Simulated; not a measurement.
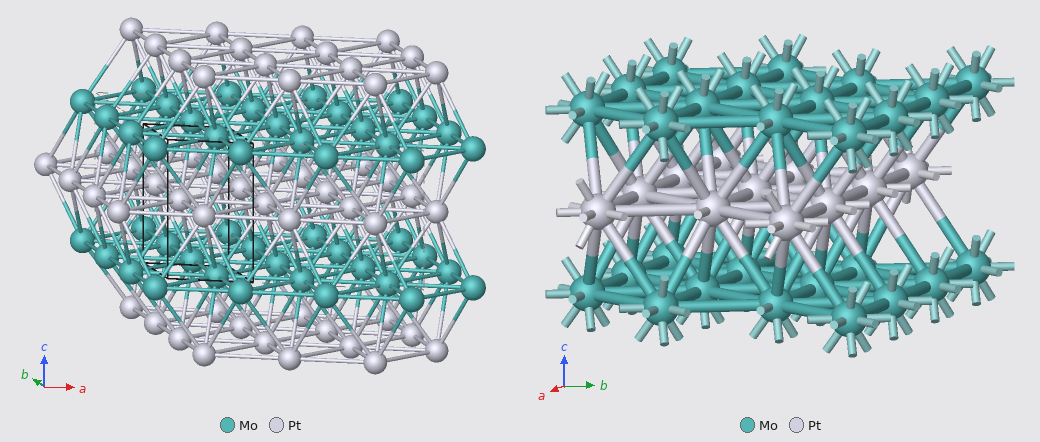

Left: the structure. Right: its underlying net. Nodes are coloured by element. Short stubs are edges that leave the cut-out.

The compound is MoPt (space group P-6m2, No. 187), taken as the input geometry of an electronic-structure calculation (not necessarily at equilibrium).

Bonds are taken as Mo–Mo below 3.2 Å, Mo–Pt below 3.1 Å and Pt–Pt below 3.2 Å. Simplification: prune 0- and 1-connected atoms, fold 2-connected ones into links.

The result is a uninodal 12-connected, three-periodic net: Mo and Pt are 12-connected nodes. It is the hcp net, known from hexagonal close packing. It is a single net, without interpenetration.

```json
{"node": "Mo and Pt", "links": "12", "point symbol": "3²⁴·4³³·5⁹", "coordination sequence": "12 44 96 170 264 380 516 674 852 1052"}
```

Cost: the r2SCAN single point behind this (2 atoms in its input) took 25 s on one thread (processor not recorded). The program was a development build.
